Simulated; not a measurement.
# Cu3PdN (Pm-3m): band structure in Python

Does Cu3PdN (Pm-3m) have a gap, and where are its band edges? Aim: a band structure, for Cu3PdN (Pm-3m), run from a script.

Program: an electronic-structure code through its Python package. Level of theory: DFT PBEsol, plane waves, PAW. These are calculated values, not measurements.

### Step 1. The structure

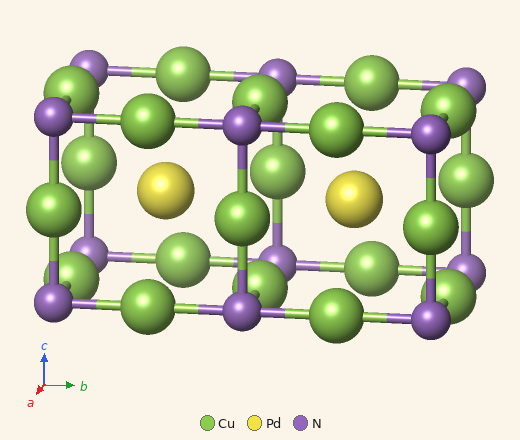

The starting structure, viewed slightly off an axis; copper green, palladium yellow, nitrogen purple. 1×2×1 cells are drawn. Atoms on cell faces are repeated.

The script reads POSCAR:

```text
Cu3PdN
1.0
   3.87872900    0.00000000    0.00000000
   0.00000000    3.87872900    0.00000000
   0.00000000    0.00000000    3.87872900
Cu Pd N
3 1 1
Direct
   0.50000000    0.00000000    0.00000000
   0.00000000    0.50000000    0.00000000
   0.00000000    0.00000000    0.50000000
   0.50000000    0.50000000    0.50000000
   0.00000000    0.00000000    0.00000000
```

### Step 2. Script

The input, bands_cu3pdn.py:

```python
"""Bands of Cu3PdN along a path through the zone."""

import dft as az
from ase.io import read
import numpy as np

SETTINGS = {
    "smearing": "fermi_dirac",
    "cutoff": 530,
    "xc": "PBEsol",
    "n_empty": 6,
}

atoms = read("POSCAR", format="vasp")
xtal = az.Crystal.from_ase(atoms)

# high-symmetry points in fractions of the reciprocal vectors
path = [
    ("G", (0.0, 0.0, 0.0)),
    ("X", (0.0, 0.5, 0.0)),
    ("M", (0.5, 0.5, 0.0)),
    ("G", (0.0, 0.0, 0.0)),
    ("R", (0.5, 0.5, 0.5)),
]
base = (
    xtal.calculation()
    .occupations(SETTINGS["smearing"])
    .initial_density(normalization="atom")
    .accuracy("low")
    .basis(SETTINGS["cutoff"])
    .kpoints(7, shift=0.5)
    .functional(SETTINGS["xc"])
    .band_structure([point for _, point in path], intervals=4)
    .scf(extra_bands=SETTINGS["n_empty"])
    .density_of_states(energy_step=0.05, method="smearing", broadening_width=0.2, projected=True)
    .forces()
)
def show(event):
    row = event["data"]
    if event["event"] == "scf_iter" and row.get("harris_foulkes_ev") is not None:
        print(f"  iteration {row['iter']:3d}  Harris-Foulkes {row['harris_foulkes_ev']:.5f} eV  residual {row['dr2_ev']:.2e}")


out = base.session().plan().execute(on_event=show)
r = out.report

print("%-22s %14.5f eV" % ("F = E - TS", r["free_energy_ev"]))
print("%-22s %14.5f eV" % ("E", r["internal_energy_ev"]))
print("%-22s %14.5f eV" % ("Harris-Foulkes", r["harris_foulkes_ev"]))
print("%-22s %14.5f eV" % ("Fermi level", r["fermi_energy_ev"]))

# first and second moments of the projected d states
dos = out.density_of_states()
energy = np.asarray(dos.energies_ev) - dos.fermi_ev
window = (energy > -10) & (energy < 4)
for index, site in enumerate(out.projected_density_of_states().sites):
    for shell in site.shells:
        if shell.l == 2:
            g = sum(np.sum(part.g_bin_mean_per_ev, axis=0) for part in shell.curves)[window]
            if g.sum() > 1e-6:
                centre = (g * energy[window]).sum() / g.sum()
                width = np.sqrt((g * (energy[window] - centre) ** 2).sum() / g.sum())
                print(f"site {index} {site.species} {shell.label}: centre {centre:.3f} eV, rms width {width:.3f} eV")

# forces in eV per angstrom
forces = np.array(r["forces_ev_ang"])
norms = np.linalg.norm(forces, axis=1)
print("largest force {:.4f} eV/A on atom {}".format(norms.max(), norms.argmax()))
print(np.array2string(forces, precision=4, suppress_small=True))

bands = out.band_structure()
fermi = bands.fermi_energy_ev
print(f"zero of the bands: {fermi:.3f} eV, the Fermi level found on the SCF mesh")
for spin, channel in enumerate(bands.channels):
    levels = channel.eigenvalues_ev - fermi
    crossing = [b for b in range(levels.shape[1]) if levels[:, b].min() < 0 < levels[:, b].max()]
    print(f"channel {spin}: bands that cross the Fermi level on this path:", [b + 1 for b in crossing] or "none")
    shown = crossing or sorted(np.argsort(np.abs(levels).min(axis=0))[:2])
    for k, row in zip(bands.kpoints_frac, levels[:, shown]):
        print(f"{k[0]:7.3f} {k[1]:7.3f} {k[2]:7.3f}  ", " ".join(f"{e:8.3f}" for e in row))
```

### Step 3. What the engine is handed

The engine receives this input:

```yaml
crystal:
  lattice:
    - [3.878729, 0.0, 0.0]
    - [0.0, 3.878729, 0.0]
    - [0.0, 0.0, 3.878729]
  atoms:
    - { symbol: Cu, position: [0.5, 0.0, 0.0] }
    - { symbol: Cu, position: [0.0, 0.5, 0.0] }
    - { symbol: Cu, position: [0.0, 0.0, 0.5] }
    - { symbol: Pd, position: [0.5, 0.5, 0.5] }
    - { symbol: "N", position: [0.0, 0.0, 0.0] }
accuracy: low
basis:
  ecutwfc: 530.0
kpoints:
  mp_grid:
    grid: [7, 7, 7]
    shift: [0.5, 0.5, 0.5]
  band_path:
    path:
      - [0.0, 0.0, 0.0]
      - [0.0, 0.5, 0.0]
      - [0.5, 0.5, 0.0]
      - [0.0, 0.0, 0.0]
      - [0.5, 0.5, 0.5]
    npoints: 4
hamiltonian:
  xc: pbesol
scf:
  n_extra_bands: 6
  occupations:
    method: fermi_dirac
  initial_density:
    normalization: atom
output:
  dos:
    de: 0.05
    method:
      smearing:
        sigma: 0.2
    projected: true
  forces: true
```

### Step 4. Running it

The run is started by

```bash
$ python bands_cu3pdn.py
```

The program printed:

```text
  iteration   1  Harris-Foulkes -27057.83448 eV  residual 3.49e+01
  iteration   2  Harris-Foulkes -27052.65299 eV  residual 6.25e+00
  iteration   3  Harris-Foulkes -27051.36257 eV  residual 1.30e+00
  iteration   4  Harris-Foulkes -27051.09254 eV  residual 9.10e-02
  iteration   5  Harris-Foulkes -27051.09215 eV  residual 2.20e-02
  iteration   6  Harris-Foulkes -27051.08645 eV  residual 2.74e-03
  iteration   7  Harris-Foulkes -27051.08620 eV  residual 2.60e-04
  iteration   8  Harris-Foulkes -27051.08613 eV  residual 1.53e-05
  iteration   9  Harris-Foulkes -27051.08611 eV  residual 4.08e-07
  iteration  10  Harris-Foulkes -27051.08611 eV  residual 3.11e-08
F = E - TS               -27051.08611 eV
E                        -27051.06663 eV
Harris-Foulkes           -27051.08611 eV
Fermi level                  16.50965 eV
site 0 Cu 3D: centre -3.190 eV, rms width 1.547 eV
site 1 Cu 3D: centre -3.190 eV, rms width 1.547 eV
site 2 Cu 3D: centre -3.190 eV, rms width 1.547 eV
site 3 Pd 4D: centre -2.397 eV, rms width 1.388 eV
largest force 0.0000 eV/A on atom 2
[[-0. -0.  0.]
 [ 0.  0. -0.]
 [ 0. -0. -0.]
 [ 0. -0.  0.]
 [-0.  0.  0.]]
zero of the bands: 16.510 eV, the Fermi level found on the SCF mesh
channel 0: bands that cross the Fermi level on this path: [41]
  0.000   0.000   0.000     -0.151
  0.000   0.125   0.000      0.030
  0.000   0.250   0.000      0.394
  0.000   0.375   0.000      0.444
  0.000   0.500   0.000      0.332
  0.125   0.500   0.000      0.780
  0.250   0.500   0.000      1.088
  0.375   0.500   0.000      0.426
  0.500   0.500   0.000      0.175
  0.375   0.375   0.000      0.640
  0.250   0.250   0.000      0.998
  0.125   0.125   0.000      0.219
  0.000   0.000   0.000     -0.151
  0.125   0.125   0.125      0.392
  0.250   0.250   0.250      1.273
  0.375   0.375   0.375      1.158
  0.500   0.500   0.500      0.289
```

Run time: 8.8 s. Hardware: 1 thread of Arm Neoverse V1, shared host; peak memory 0.48 GiB.

Lines on the test bed's own set-up are left out of the output.

### Step 5. Size and end state of the run

The report of the run holds:

```csv
item,value
SCF cycles in all,10
k-points solved,20
plane waves,1647
bands,46
valence electrons,80
free energy (eV),-27051.08611
Fermi level (eV),16.510
"lowest empty less highest filled level on the mesh, by band count (eV)",0.011
```

### Step 6. The bands that the run computed

The run's results hold a band table, bands.tsv.

From bands.tsv, the levels nearest the Fermi level at the path's corners, in eV from the Fermi level:

```tsv
point	band 37	band 38	band 39	band 40	band 41	band 42	band 43	band 44
Γ	-1.55	-0.99	-0.99	-0.99	-0.15	4.63	4.63	4.63
X	-1.80	-1.75	-1.63	-1.02	0.33	1.91	5.25	5.28
M	-1.79	-1.78	-1.78	-1.24	0.18	3.41	3.41	4.42
Γ	-1.55	-0.99	-0.99	-0.99	-0.15	4.63	4.63	4.63
R	-1.22	-0.89	-0.89	-0.89	0.29	0.29	0.29	3.93
```

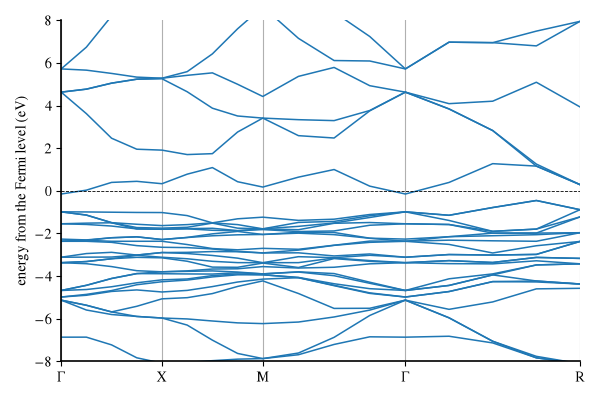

Bands along the path. Deeper bands lie below the window drawn.

### Step 7. Results

| quantity | value |
| --- | --- |
| free energy | -27051.0861 eV (-5410.2172 eV/atom) |
| largest force | 0.000 eV/Å |
| bands on the path | cross the Fermi level |

In words: Bands cross the Fermi level along the path, so it is a metal at this level. All forces vanish by symmetry. Reading the output:
- The run is spin-unpolarised.
- The zero of the levels is a convention of the potentials, so an absolute Fermi energy is no work function.
- Projections exist only for the shells that the potentials hold, some of them semicore, and samples at single energies can miss narrow peaks.
- The structure comes from a database of computed cells and needn't be a stable or known phase.
- Gaps and levels are Kohn-Sham values on a finite set of k-points, without spin-orbit coupling.
- The computed bands are complete only to about 6.4 eV above the Fermi level; beyond that the density of states is undercounted.
- A band centre counts only the states inside the window taken.
